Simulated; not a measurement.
System: rocksalt CsI, space group Fm-3m (No. 225), 2 atoms in the primitive cell.

```cif
data_structure
_symmetry_space_group_name_H-M 'P 1'
_symmetry_Int_Tables_number 1
_cell_length_a 5.5226
_cell_length_b 5.5226
_cell_length_c 5.5226
_cell_angle_alpha 60.000
_cell_angle_beta 60.000
_cell_angle_gamma 60.000
_cell_volume 119.10
loop_
_atom_site_label
_atom_site_type_symbol
_atom_site_fract_x
_atom_site_fract_y
_atom_site_fract_z
_atom_site_occupancy
Cs1 Cs 0.00000 0.00000 0.00000 1
I1 I 0.50000 0.50000 0.50000 1
```

LDA, built-in PAW, no spin polarisation, no spin-orbit coupling, 6×6×6 k mesh, 420 eV cutoff, Fermi-Dirac smearing of 0.05 eV.

What does the calculation give for the electronic structure? The path is Γ–X–W–K–Γ–L–U–W–L–K|U–X.

The material is gapped. The gap along this path is 3.54 eV and direct: both edges lie at Γ. Three bands meet at the valence-band top at Γ: it is triply degenerate (spin aside). The top valence band spans 0.3 eV and the lowest conduction band 2.0 eV; the flat valence band points to heavy, poorly mobile holes. The direct gaps are 5.71 eV at W, 5.90 eV at L and 5.09 eV at K.

Spin-orbit coupling is left out, which matters for Cs and I. The PAW data sets were made with another functional. LDA, GGA and most meta-GGA functionals understate gaps. The usual form of CsI is CsCl-type.

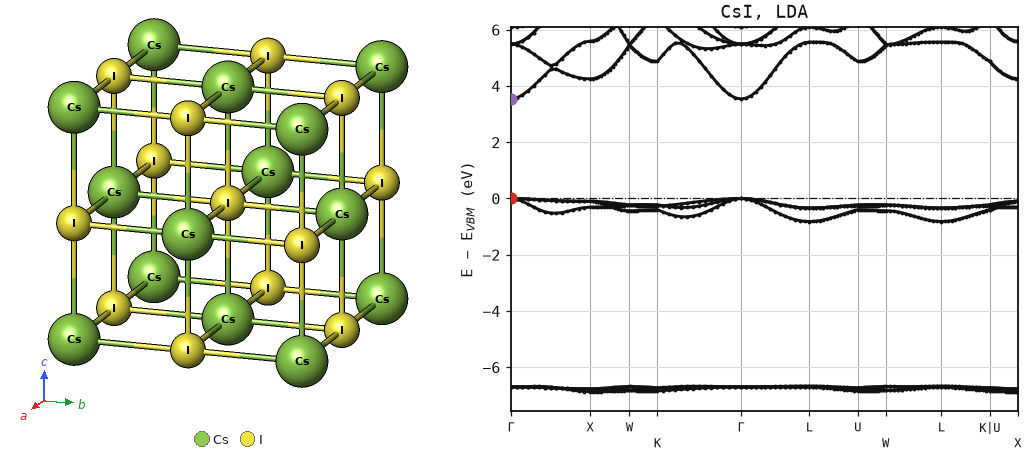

Band structure, beside the structure. Energies are counted from the top of the valence band.

The LDA band structure behind this (2 atoms in its input) took 4.4 s of wall time on 2 threads of Arm Neoverse V2, with a peak memory of 0.41 GiB. Launch command: `dft run input.yaml --threads 2 --pin off --max-ram 5632MiB --backend cpu --events-out ev --progress --plain --runs-dir out`. The host was shared, and the program was a development build.
